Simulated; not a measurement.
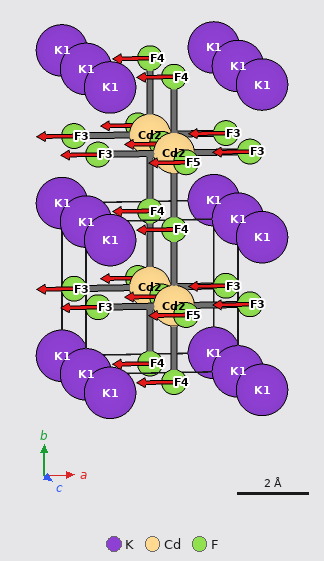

Energy scan for a crystal of KCdF3 (Pm-3m), in which the whole F sublattice is shifted rigidly, towards the nearest copy of atom 2 (Cd) at 2.191 Å, all else fixed. The picture shows the reference cell. The red arrows give the direction of positive displacement. A ball-and-stick model of the cell of the calculation, repeated 1 × 2 × 2 with one cell outlined, seen along the c axis, with a slight tilt.

Method: DFT LDA, scalar-relativistic, plane waves, PAW. (plane-wave cutoff 420 eV; k-point mesh 6 × 6 × 6; occupations gaussian; smearing width 0.05 eV; no spin polarisation). Energies (free energies at the smearing named) are counted from the cell as listed in its source, which wasn't relaxed.

Input file:
```yaml
crystal:
  lattice:
    - [4.38208902, 0.0, 0.0]
    - [0.0, 4.38208902, 0.0]
    - [0.0, 0.0, 4.38208902]
  atoms:
    - { symbol: K, position: [0.0, 0.0, 0.0] }
    - { symbol: Cd, position: [0.5, 0.5, 0.5] }
    - { symbol: F, position: [0.0, 0.5, 0.5] }
    - { symbol: F, position: [0.5, 0.0, 0.5] }
    - { symbol: F, position: [0.5, 0.5, 0.0] }
basis:
  ecutwfc: 420
kpoints:
  mp_grid: { grid: [6, 6, 6] }
hamiltonian:
  xc: lda
scf:
  occupations: { method: gaussian, width: 0.05 }
output:
  forces: true
  stress: true
  eigenvalues: true
```

What energies does the calculation give (the displacement: −0.200, −0.150, −0.100, −0.050, 0.000, 0.025, 0.050, 0.075, 0.100, 0.125, 0.150, 0.175, 0.200 Å)?

Answer.
| displacement (Å) | ΔE (meV/cell) |
| --- | --- |
| −0.200 | 175.8 |
| −0.150 | 93.3 |
| −0.100 | 39.7 |
| −0.050 | 9.7 |
| 0.000 | 0.0 |
| 0.025 | 2.4 |
| 0.050 | 9.7 |
| 0.075 | 22.0 |
| 0.100 | 39.7 |
| 0.125 | 63.3 |
| 0.150 | 93.3 |
| 0.175 | 130.5 |
| 0.200 | 175.8 |

Points that are alike by symmetry were computed once.

The lowest computed point lies at the displacement 0.00 Å (0.0 meV/cell). The end points stand at 175.8 meV/cell (−0.20 Å) and 175.8 meV/cell (0.20 Å). A fit over the points gives a curvature at zero of about 7.7 eV/Å² per cell. The well is symmetric. At the highest point the shortest interatomic distance is 1.99 Å, against 2.19 Å in the reference. The distortion takes the space group from Pm-3m to P4mm.

The computed profile (hollow markers are points alike by symmetry):

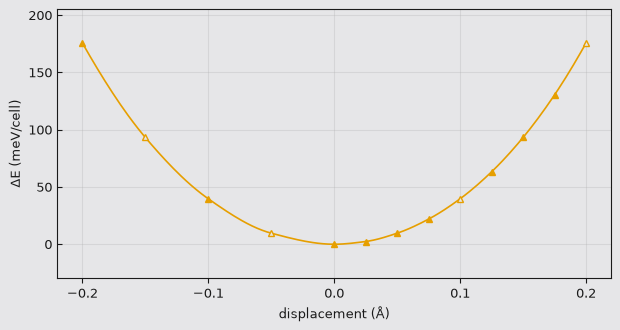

Timing: 9 of the runs behind this (LDA single point; inputs of 5 atoms) took 1.6 to 6.5 s of wall time each (median 4.9 s), on one thread (processor not recorded). The program was a development build.
